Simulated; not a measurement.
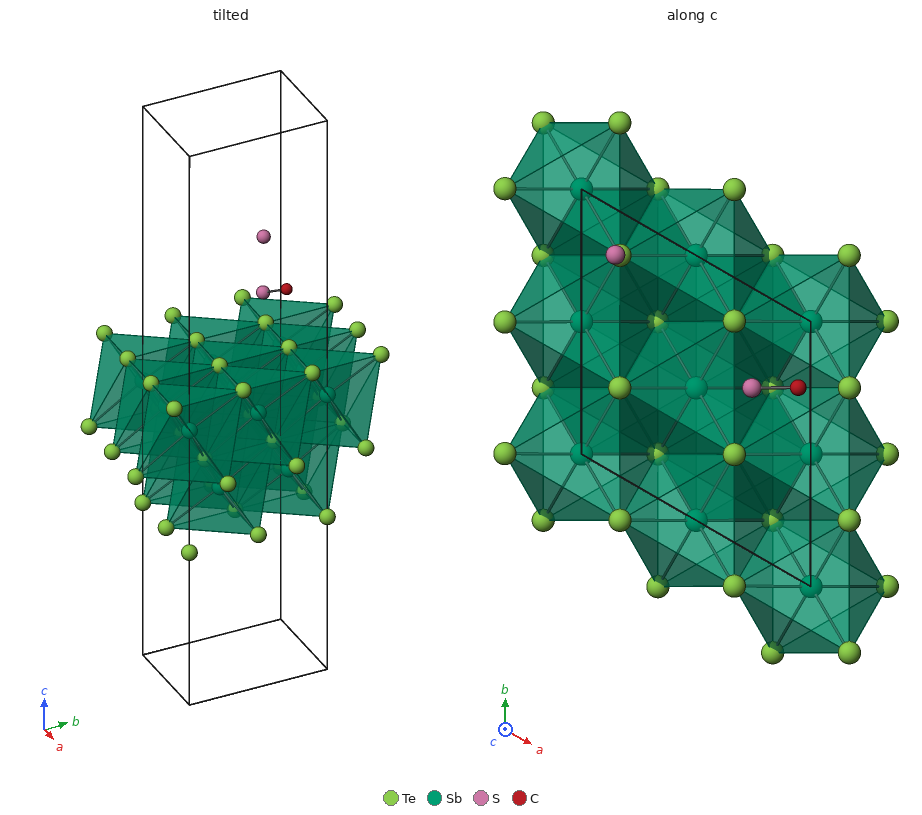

This polyhedral model is shown slightly off an axis and along the c axis. The lines enclose the simulation cell; boundary atoms appear with their images. Some atoms of the next cells are drawn as well. Cell: a = 8.546 Å, b = 8.546 Å, c = 25.355 Å, α = 90.00°, β = 90.00°, γ = 120.00°.

What structure is drawn here?

- Chemical formula Sb$_{8}$Te$_{12}$CS$_{2}$.
- One cell contains 8 Sb, 12 Te, 1 C, 2 S, 23 atoms in all.
- The polyhedra are SbTe6 octahedra; they share corners and edges.
- The coordination shell of Sb holds six Te in an octahedral arrangement at about 3.0 to 3.2 Å. Around each S lies one C at about 1.6 Å. The coordination shell of C holds two S in a linear arrangement at about 1.6 Å.

The initial geometry was a structure based on an entry of the Crystallography Open Database, from which, or from its relaxed cell, a slab was cut and an adsorbate added. The atoms were relaxed in a fixed cell with DFT PBE+D3(BJ), scalar-relativistic, plane waves, PAW, but for eight held in place.

Run time: the PBE+D3(BJ) relaxation behind this (23 atoms in its input) took 4.7 min of wall time on 4 threads of Arm Neoverse V2, with a peak memory of 5.4 GiB. The host was shared with other jobs. The program was a development build.
